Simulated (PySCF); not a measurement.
# Charges calculation, with input and output: Pb

The run: charges calculation of Pb (Fm-3m, 1 atom in the cell). Method and program: Kohn-Sham DFT of a periodic cell in Gaussian orbitals, r2SCAN0, DZVP-MOLOPT-HYB/GTH-HYB (UZH), no spin polarisation (PySCF 2.14.0).

The structure derives from an entry of the Crystallography Open Database.

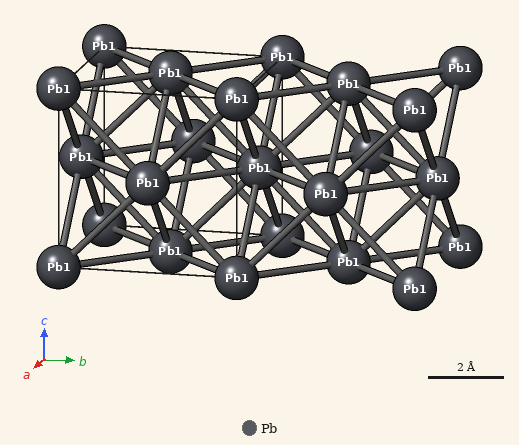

*The structure as given in the input (ball-and-stick view of the cell 4 times as large as that of the calculation, set on its symmetry axes, repeated 1 × 2 × 1, seen slightly off an axis; atoms are numbered from 1 in the order of the input).*

### Input file
```python
import json
import numpy as np
from pyscf.pbc import gto, scf, dft, df
from pyscf.pbc.tools import pyscf_ase
from ase import Atoms

atoms = Atoms(['Pb'],
              cell=[[0.0, 2.47502, 2.47502], [2.47502, 0.0, 2.47502], [2.47502, 2.47502, 0.0]],
              scaled_positions=[[0.0, 0.0, 0.0]],
              pbc=True)
cell = pyscf_ase.cell_from_ase(atoms)
cell.basis = 'DZVP-MOLOPT-HYB-GTH-q4'
cell.pseudo = 'GTH-HYB-q4'
cell.ke_cutoff = 50  # hartree
cell.exp_to_discard = 0.02
cell.precision = 1e-08
cell.max_memory = 5040  # MB
cell.verbose = 4
cell.build()

res = {}
kpts = cell.make_kpts([3, 3, 3])
mf = dft.KRKS(cell, kpts, xc='HYB_MGGA_XC_R2SCAN0', exxdiv='ewald')
mf = mf.density_fit()
mf.with_df._cderi = 'cderi.h5'  # three-centre integrals saved by an earlier run on this cell, basis and mesh
mf.grids = dft.gen_grid.UniformGrids(cell)
mf = mf.smearing(sigma=0.00183747, method='fermi')  # hartree
mf.conv_tol = 1e-07
mf.max_cycle = 60

mf.kernel()
res.update(converged=bool(mf.converged), e_tot=mf.e_tot, nelec=cell.nelectron, nao=cell.nao, mesh=list(map(int, cell.mesh)), a=cell.lattice_vectors().tolist(), coords=cell.atom_coords().tolist(),
           mo_energy=[np.real(x).tolist() for x in mf.mo_energy], mo_occ=[np.real(x).tolist() for x in mf.mo_occ])
res.update(e_free=mf.e_free, e_zero=mf.e_zero)
res.update(kpts=cell.get_scaled_kpts(kpts).tolist())
res['parts'] = {k: float(np.real(v)) for k, v in mf.scf_summary.items() if np.isscalar(v)}
json.dump(res, open('results.json', 'w'))
if not mf.converged:
    raise SystemExit('SCF not converged')

print('levels (eV)')
for i, kp in enumerate(res['kpts'][:40]):
    print('k %7.4f %7.4f %7.4f  ' % tuple(kp), ' '.join('%.3f' % (x * 27.211386) for x in res['mo_energy'][i][:7]))

# Mulliken populations
dm, s = np.asarray(mf.make_rdm1()), np.asarray(mf.get_ovlp())
sites = cell.aoslice_by_atom()[:, 2:]
tot = np.einsum('kij,kji->i', dm, s).real / len(kpts)
res['mulliken'] = [cell.atom_charge(i) - tot[a0:a1].sum() for i, (a0, a1) in enumerate(sites)]
print('Mulliken charges', np.round(res['mulliken'], 5))
res['meta_lowdin'] = mf.mulliken_meta()[1].tolist()
res['done'] = True
json.dump(res, open('results.json', 'w'))
```

Run on 4 threads of Arm Neoverse V2, 24 GiB of memory available, shared host.

Launched with:
```bash
OMP_NUM_THREADS=4 python -u run.py > log
```

### What the program printed
```
Discarded 0 diffused primitive functions, 0 contracted functions

PySCF version 2.14.0

[INPUT] verbose = 4
[INPUT] num. atoms = 1
[INPUT] num. electrons = 4
[INPUT] charge = 0
[INPUT] spin (= nelec alpha-beta = 2S) = 0
[INPUT] symmetry False subgroup None
[INPUT] Mole.unit = angstrom
[INPUT] Symbol           X                Y                Z      unit          X                Y                Z       unit  Magmom
[INPUT]  1 Pb     0.000000000000   0.000000000000   0.000000000000 AA    0.000000000000   0.000000000000   0.000000000000 Bohr   0.0

nuclear repulsion = -3.92110694027915
number of shells = 3
number of NR pGTOs = 36
number of NR cGTOs = 13
basis = DZVP-MOLOPT-HYB-GTH-q4
ecp = {}
lattice vectors  a1 [0.000000000, 4.677109953, 4.677109953]
                 a2 [4.677109953, 0.000000000, 4.677109953]
                 a3 [4.677109953, 4.677109953, 0.000000000]
dimension = 3
low_dim_ft_type = None
Cell volume = 204.627
exp_to_discard = 0.02
rcut = 30.09256160124976 (nimgs = [6 6 6])
precision = 1e-08
pseudo = GTH-HYB-q4
ke_cutoff = 50
    = [23 23 23] mesh (12167 PWs)

******** <class 'pyscf.pbc.scf.smearing.SmearingKRKS'> ********
method = SmearingKRKS
initial guess = minao
damping factor = 0
level_shift factor = 0
DIIS = <class 'pyscf.scf.diis.CDIIS'>
diis_start_cycle = 1
diis_space = 8
diis_damp = 0
SCF conv_tol = 1e-07
SCF conv_tol_grad = None
SCF max_cycles = 60
direct_scf = True
direct_scf_tol = 1e-13

******** PBC SCF flags ********
N kpts = 27
Exchange divergence treatment (exxdiv) = ewald
    madelung (= occupied orbital energy shift) = 0.16337945584496488
    Total energy shift due to Ewald probe charge = -1/2 * Nelec*madelung = -0.32675891169
Smearing method = fermi
DF object = <pyscf.pbc.df.df.GDF object>
XC functionals = HYB_MGGA_XC_R2SCAN0
small_rho_cutoff = 0
Uniform grid, mesh = [23 23 23]
Set gradient conv threshold to 0.000316228

******** <class 'pyscf.pbc.df.rsdf_builder._RSNucBuilder'> ********
mesh = [11 11 11] (1331 PWs)
ke_cutoff = 11.279363544375046
omega = 0.42513025744766303
exclude_d_aux = False
exclude_dd_block = True
j2c_eig_always = False
has_long_range = True
nelec by numeric integration = 3.99991235774843
init E= -3.66041983705778
    sigma = 0.00183747  Optimized mu = 0.152684308914  entropy = 0.481538786427
nelec by numeric integration = 3.999999999999977
    Total E(T) = -3.53415457218522  Free energy = -3.53503938525912  E0 = -3.53459697872217
cycle= 1 E= -3.53415457218522  delta_E= 0.126  |g|= 0.242  |ddm|= 8.55
    sigma = 0.00183747  Optimized mu = 0.153799429501  entropy = 0.392043441083
nelec by numeric integration = 3.9999999999999774
    Total E(T) = -3.53617704593147  Free energy = -3.53689741399316  E0 = -3.53653722996232
cycle= 2 E= -3.53617704593147  delta_E= -0.00202  |g|= 0.0309  |ddm|= 0.874
    sigma = 0.00183747  Optimized mu = 0.15595150624  entropy = 0.392039306527
nelec by numeric integration = 3.9999999999999787
    Total E(T) = -3.53620335658639  Free energy = -3.53692371705096  E0 = -3.53656353681868
cycle= 3 E= -3.53620335658639  delta_E= -2.63e-05  |g|= 0.000501  |ddm|= 0.144
    sigma = 0.00183747  Optimized mu = 0.155770398398  entropy = 0.392039607557
nelec by numeric integration = 3.999999999999978
    Total E(T) = -3.53620337113786  Free energy = -3.53692373215555  E0 = -3.53656355164671
cycle= 4 E= -3.53620337113786  delta_E= -1.46e-08  |g|= 3.14e-05  |ddm|= 0.00364
    sigma = 0.00183747  Optimized mu = 0.155779771054  entropy = 0.39203958793
nelec by numeric integration = 3.9999999999999774
    Total E(T) = -3.53620337122222  Free energy = -3.53692373220385  E0 = -3.53656355171303
Extra cycle  E= -3.53620337122222  delta_E= -8.44e-11  |g|= 2.69e-06  |ddm|= 0.000152
converged SCF energy = -3.53620337122222
levels (eV)
k  0.0000  0.0000  0.0000   -8.075 15.610 15.610 15.610 21.347 21.347 21.347
k  0.0000  0.0000  0.3333   -5.635 4.265 13.717 13.717 18.560 21.013 21.013
k  0.0000  0.0000  0.6667   -5.635 4.265 13.717 13.717 18.560 21.013 21.013
k -0.0000  0.3333  0.0000   -5.635 4.265 13.717 13.717 18.560 21.013 21.013
k -0.0000  0.3333  0.3333   -4.788 6.557 10.008 10.008 14.346 14.702 34.019
k -0.0000  0.3333  0.6667   -2.356 3.196 3.449 10.847 15.062 25.401 27.711
k -0.0000  0.6667  0.0000   -5.635 4.265 13.717 13.717 18.560 21.013 21.013
k -0.0000  0.6667  0.3333   -2.356 3.196 3.449 10.847 15.062 25.401 27.711
k -0.0000  0.6667  0.6667   -4.788 6.557 10.008 10.008 14.346 14.702 34.019
k  0.3333 -0.0000 -0.0000   -5.635 4.265 13.717 13.717 18.560 21.013 21.013
k  0.3333 -0.0000  0.3333   -4.788 6.557 10.008 10.008 14.346 14.702 34.019
k  0.3333 -0.0000  0.6667   -2.356 3.196 3.449 10.847 15.062 25.401 27.711
k  0.3333  0.3333 -0.0000   -4.788 6.557 10.008 10.008 14.346 14.702 34.019
k  0.3333  0.3333  0.3333   -5.635 4.265 13.717 13.717 18.560 21.013 21.013
k  0.3333  0.3333  0.6667   -2.356 3.196 3.449 10.847 15.062 25.401 27.711
k  0.3333  0.6667 -0.0000   -2.356 3.196 3.449 10.847 15.062 25.401 27.711
k  0.3333  0.6667  0.3333   -2.356 3.196 3.449 10.847 15.062 25.401 27.711
k  0.3333  0.6667  0.6667   -2.356 3.196 3.449 10.847 15.062 25.401 27.711
k  0.6667 -0.0000 -0.0000   -5.635 4.265 13.717 13.717 18.560 21.013 21.013
k  0.6667 -0.0000  0.3333   -2.356 3.196 3.449 10.847 15.062 25.401 27.711
k  0.6667 -0.0000  0.6667   -4.788 6.557 10.008 10.008 14.346 14.702 34.019
k  0.6667  0.3333 -0.0000   -2.356 3.196 3.449 10.847 15.062 25.401 27.711
k  0.6667  0.3333  0.3333   -2.356 3.196 3.449 10.847 15.062 25.401 27.711
k  0.6667  0.3333  0.6667   -2.356 3.196 3.449 10.847 15.062 25.401 27.711
k  0.6667  0.6667 -0.0000   -4.788 6.557 10.008 10.008 14.346 14.702 34.019
k  0.6667  0.6667  0.3333   -2.356 3.196 3.449 10.847 15.062 25.401 27.711
k  0.6667  0.6667  0.6667   -5.635 4.265 13.717 13.717 18.560 21.013 21.013
Mulliken charges [-0.]
 ** Mulliken pop on meta-lowdin orthogonal AOs **
 ** Mulliken pop  **
pop of  0 Pb 6s           1.73635
pop of  0 Pb 7s           0.04133
pop of  0 Pb 6px          0.73917
pop of  0 Pb 6py          0.73917
pop of  0 Pb 6pz          0.73917
pop of  0 Pb 7px          0.00051
pop of  0 Pb 7py          0.00051
pop of  0 Pb 7pz          0.00051
pop of  0 Pb 6dxy         0.00054
pop of  0 Pb 6dyz         0.00054
pop of  0 Pb 6dz^2        0.00083
pop of  0 Pb 6dxz         0.00054
pop of  0 Pb 6dx2-y2      0.00083
 ** Mulliken atomic charges  **
charge of    0Pb =     -0.00000
```

### Key numbers

| quantity | value |
| --- | --- |
| outcome | converged |
| space group (tolerance 0.01 Å) | Fm-3m (225) |
| electrons treated | 4 |
| free energy | −96.2446 eV |
| total energy | −96.2250 eV |
| Fermi energy | 4.239 eV |
| gap on the k-point mesh | none (metallic) |
| wall time | 15 s (CPU time 33 s) |
| peak memory | 0.38 GiB |

### Remarks

Points of doubt noted for this run: coarse mesh. Spin–orbit coupling is left out, which matters for Pb. The k-point mesh may be coarse for a cell of this size, so the results may not be converged.
